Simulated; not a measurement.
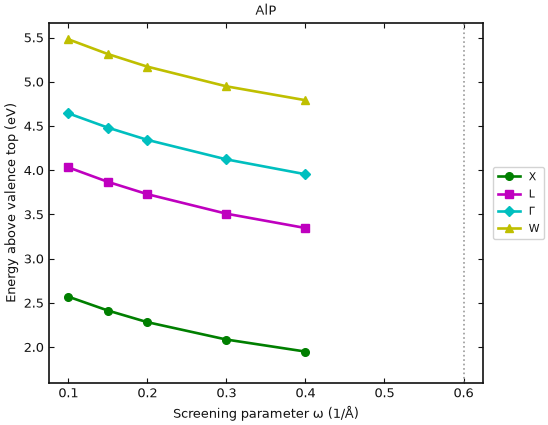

Lowest conduction level at each named k point, counted from the valence-band top at Γ. One run is left out (dotted line).

System: zincblende AlP, space group F-43m (No. 216), 2 atoms in the primitive cell; cubic a = 5.451 Å. The screening parameter of a hybrid of HSE form with 25 % short-range exact exchange is varied; a larger ω cuts the exact exchange off at shorter range. Method: built-in PAW, no spin polarisation, no spin-orbit coupling, 4×4×4 k mesh, 420 eV cutoff, Fermi-Dirac smearing of 0.05 eV.

| screening | X (eV) | L (eV) | Γ (eV) | W (eV) |
| --- | --- | --- | --- | --- |
| ω = 0.1 Å⁻¹ | 2.57 | 4.03 | 4.64 | 5.48 |
| ω = 0.15 Å⁻¹ | 2.41 | 3.87 | 4.48 | 5.31 |
| ω = 0.2 Å⁻¹ | 2.28 | 3.73 | 4.34 | 5.17 |
| ω = 0.3 Å⁻¹ | 2.09 | 3.51 | 4.12 | 4.95 |
| ω = 0.4 Å⁻¹ | 1.95 | 3.35 | 3.95 | 4.79 |

Question: What does the missing run, at ω = 0.6 Å⁻¹, give?

Answer: Fits through the other points give 1.92 eV at X, 3.25 eV at L, 3.83 eV at Γ and 4.72 eV at W (parabolas). The run itself gives 1.78, 3.13, 3.72 and 4.59 eV; the largest miss is 0.14 eV, at X, as the fit has to reach past the other points.

The k mesh is coarse, so the values aren't converged, least of all with exact exchange. The PAW data sets were made with another functional.

Run times: 6 timed runs behind this (inputs of 2 atoms) took 7.8 to 8.4 s of wall time each (median 8.2 s), on 2 threads of Intel Xeon at 2.7 GHz. Launch command: `dft run input.yaml --threads 2 --pin off --max-ram 5632MiB --backend cpu --events-out ev --progress --plain --runs-dir out`. The hosts were shared, so the times are rough. The program was a development build.
